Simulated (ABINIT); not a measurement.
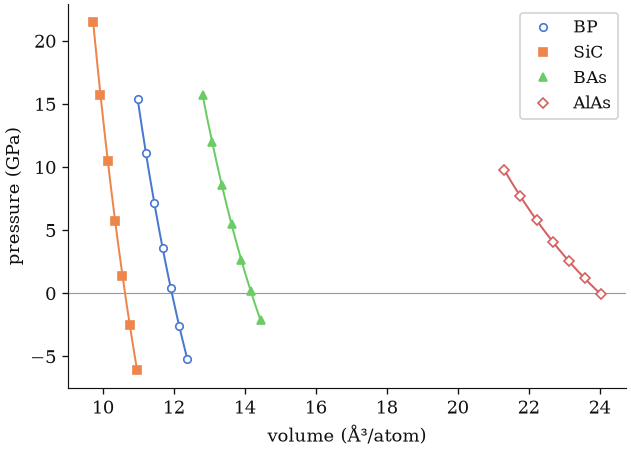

Figure. Pressure against volume, with one curve for each compound, for AlAs, BAs, BP and SiC (all in space group F-43m (No. 216)).

Settings that differ: BP: wave cutoff 544 eV, k mesh 10×10×10; SiC: wave cutoff 544 eV, k mesh 10×10×10; BAs: wave cutoff 408 eV, k mesh 10×10×10; AlAs: wave cutoff 544 eV, k mesh 8×8×8.

The fitted equilibrium volumes, smallest first, are SiC 10.629, BP 11.960, BAs 14.195, AlAs 24.002 Å³/atom. The fitted bulk moduli, smallest first, are AlAs 63.9, BAs 124.7, BP 155.9, SiC 207.1 GPa. For BP, the pressure falls from 15.38 GPa at volume 10.98 Å³/atom to −5.25 GPa at 12.38 Å³/atom, and changes sign near 11.95 Å³/atom. For SiC, the pressure falls from 21.50 GPa at volume 9.73 Å³/atom to −6.13 GPa at 10.97 Å³/atom, and changes sign near 10.63 Å³/atom. For BAs, the pressure falls from 15.71 GPa at volume 12.81 Å³/atom to −2.14 GPa at 14.44 Å³/atom, and changes sign near 14.19 Å³/atom.

Calculation (ABINIT 10.8.3): plane-wave DFT, no spin polarisation; energies at scaled volumes of the given cell, shape and fractions fixed, counted from the fit's minimum, third-order Birch-Murnaghan fit. Level: RPBE.

- occupations: Fermi–Dirac
- smearing width: 0.05 eV
- potentials: JTH PAW PBE v2.0

Limits of the calculation: the fit and the printed pressures may not fully agree, or the minimum may lie near the end of the range (AlAs); pressures at fixed basis lie under the slope of the energies.

One of the inputs:
```
# Datasets: one volume each
ndtset 7
getwfk -1
scalecart1 3*0.9795861087
scalecart2 3*0.9864848297
scalecart3 3*0.9932883884
scalecart4 3*1.0000000000
scalecart5 3*1.0066227096
scalecart6 3*1.0131594038
scalecart7 3*1.0196128224

# Pseudopotentials
pp_dirpath "./"
pseudos "As.GGA_PBE-JTH.xml, B.GGA_PBE-JTH.xml"

# Structure
acell 3*1.0
rprim
     0.0000000000     4.5136108487     4.5136108487
     4.5136108487     0.0000000000     4.5136108487
     4.5136108487     4.5136108487     0.0000000000
ntypat 2
znucl 33 5
natom 2
typat 1 2
xred
     0.7500000000     0.7500000000     0.7500000000
     0.0000000000     0.0000000000     0.0000000000

# Plane-wave basis
ecut 15.0
pawecutdg 30.0

# k points
kptopt 1
ngkpt 10 10 10
nshiftk 1
shiftk 0.0 0.0 0.0

# Exchange and correlation
ixc 15

# Bands and occupations
nband 13
occopt 3
tsmear 0.05 eV

# SCF cycle
nstep 100
tolvrs 1.0e-9

# Output
iomode 3
prtwf 1
prtden 0
prteig 0
prtebands 0
enunit 1
```

Launched with:
```bash
abinit run.abi > log 2>&1
```

Time and hardware: 4 timed runs behind this (RPBE equation of state; inputs of 2 atoms) took 45 to 61 s of wall time each, on one thread of AMD EPYC 9R45 (Zen 5) or Arm Neoverse V1. The hosts were shared with other jobs, which can slow a run.
